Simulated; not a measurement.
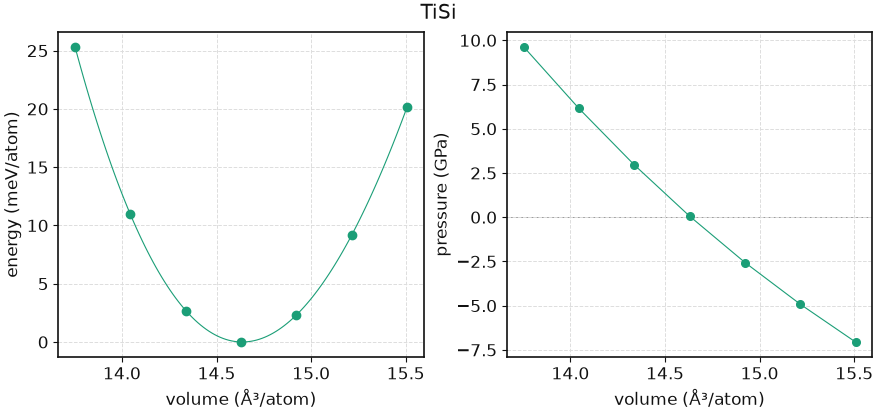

The plot gives the computed energy and pressure against volume for TiSi, space group Cmmm (No. 65).

Structure:
```
Ti Si
1.0
     1.81618   -2.11762    0.00000
     1.81618    2.11762    0.00000
     0.00000    0.00000    3.80393
Ti Si
1 1
Direct
  0.50000 0.50000 0.00000
  0.00000 0.00000 0.50000
```

Computed with an electronic-structure code: plane-wave DFT, no spin polarisation; energies at scaled volumes of the given cell, shape and fractions fixed, counted from the fit's minimum, third-order Birch-Murnaghan fit. Level: PBE.

k mesh 10×10×7; occupations Fermi–Dirac; smearing width 0.05 eV; potentials built-in PAW earlier set; wave cutoff 740 eV; density cutoff 2960 eV.

### Give the fitted equation-of-state parameters.

A third-order Birch–Murnaghan fit gives V0 = 14.64 Å³/atom, B0 = 137 GPa and B′ = 4.0.

### How does the pressure vary with volume?

It falls from 9.64 GPa at volume 13.75 Å³/atom to −7.06 GPa at 15.51 Å³/atom, and changes sign near 14.64 Å³/atom.

Caveats: the atomic fractions, and in a volume scan the shape, are frozen while scaling, which makes layered, chain and framework solids too stiff.

Time and hardware: the PBE equation of state behind this (2 atoms in its input) took 27 s (wall time) on 2 threads of Arm Neoverse V1. The host was shared with other jobs. The program was a development build.
